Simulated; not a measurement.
Structure data:

```xyz
33
Lattice="5.4701 -5.4701 5.4701 -5.4701 5.4701 5.4701 -5.4701 -5.4701 -5.4701" Properties=species:S:1:pos:R:3 pbc="T T T"
Si    1.3801   -1.3973    1.3926
Si   -1.3761   -6.8492   -1.3628
Si    1.3542   -6.8497    1.3660
Si   -1.4010    1.3838    1.3908
Si   -4.1156   -4.1095   -1.3736
Si   -1.4002   -1.3940   -1.3871
Si    1.3542   -1.3705    6.8447
Si   -1.3760   -4.1018    1.3641
Si    1.3611   -4.1108    4.1064
Si   -6.8552   -1.3688   -1.3631
Si   -1.3761    1.3585    6.8448
Si   -4.1089   -1.3691    1.3646
Si   -4.0882   -4.0821    4.0776
Si   -1.3760   -1.3685    4.0972
Si   -6.8553    1.3588    1.3644
Si   -4.1157    1.3687    4.1051
Si   -0.0096   -2.7248    0.0007
Si    2.7370   -2.7542    2.7499
Si   -0.0099   -8.2268    0.0004
Si   -2.7315   -0.0045    0.0007
Si   -0.0099   -0.0051    2.7200
Si   -2.7559   -2.7519   -2.7465
Si   -0.0118   -2.7396    5.4708
Si   -2.7471   -5.4752    0.0004
Si   -0.0117   -5.4754    2.7350
Si   -2.7566    2.7426    2.7481
Si   -2.7470   -0.0051    5.4709
Si   -5.4819   -2.7408    0.0006
Si   -0.0094   -0.0049    8.2221
Si   -2.7322   -2.7252    2.7207
Si   -8.2338   -0.0050    0.0006
Si   -5.4820   -0.0052    2.7362
Co    0.0000    0.0000    0.0000
```

### What would you see if this were drawn?

The formula is CoSi32. It has 33 atoms to the cell (1 Co, 32 Si). Co is coordinated by ten Si at 2.40 to 2.73 Å. The bonds build a three-dimensional framework.

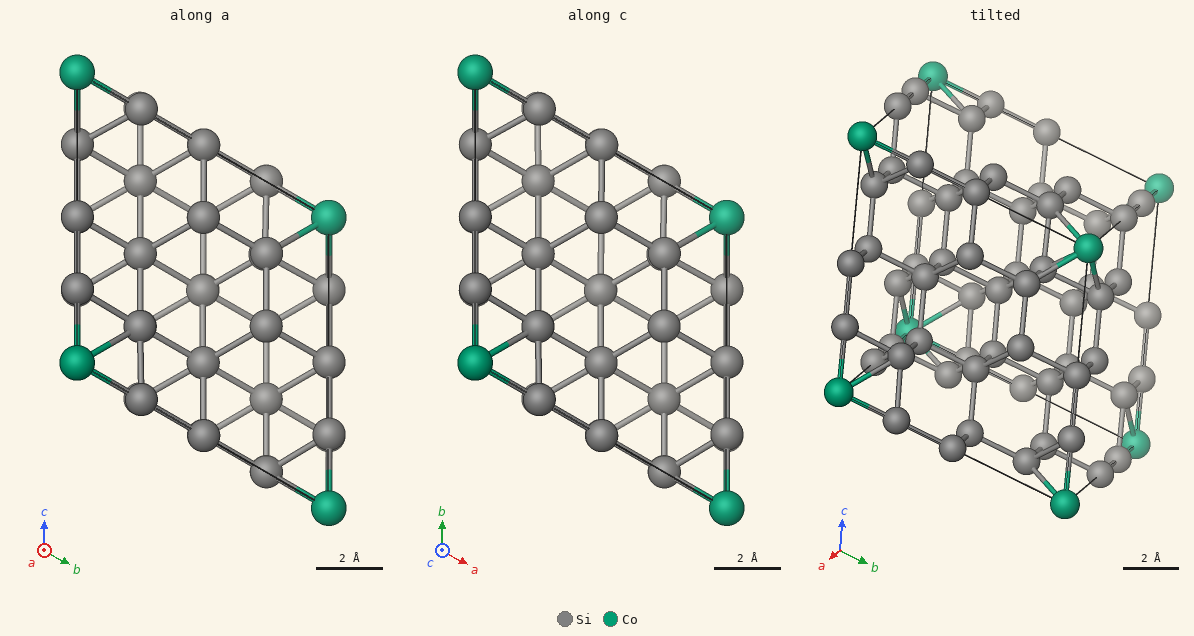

Ball-and-stick representation of a periodic structure, projected along the a axis, along the c axis and slightly off an axis. Atoms at the boundary of the simulation cell (the box) are drawn once for each face, edge or corner they touch. Colours: cobalt teal, silicon grey.

Origin of the cell: a structure listed in the Materials Project, repeated into a supercell with a point defect put in. Later steps of the study changed the cell or its atoms. The atoms were relaxed in a fixed cell with the program, DFT PBE, scalar-relativistic, plane waves, PAW.

The PBE relaxation behind this (33 atoms in its input) took 93 s on 4 threads of Intel Xeon Platinum 8488C (Sapphire Rapids), with a peak memory of 1.9 GiB. The command was `dft run input.yaml --threads 4 --pin off --max-ram 10240MiB --backend cpu --events-out ev --progress --plain --runs-dir out`. The host was shared, so the time is rough. The program was a development build.
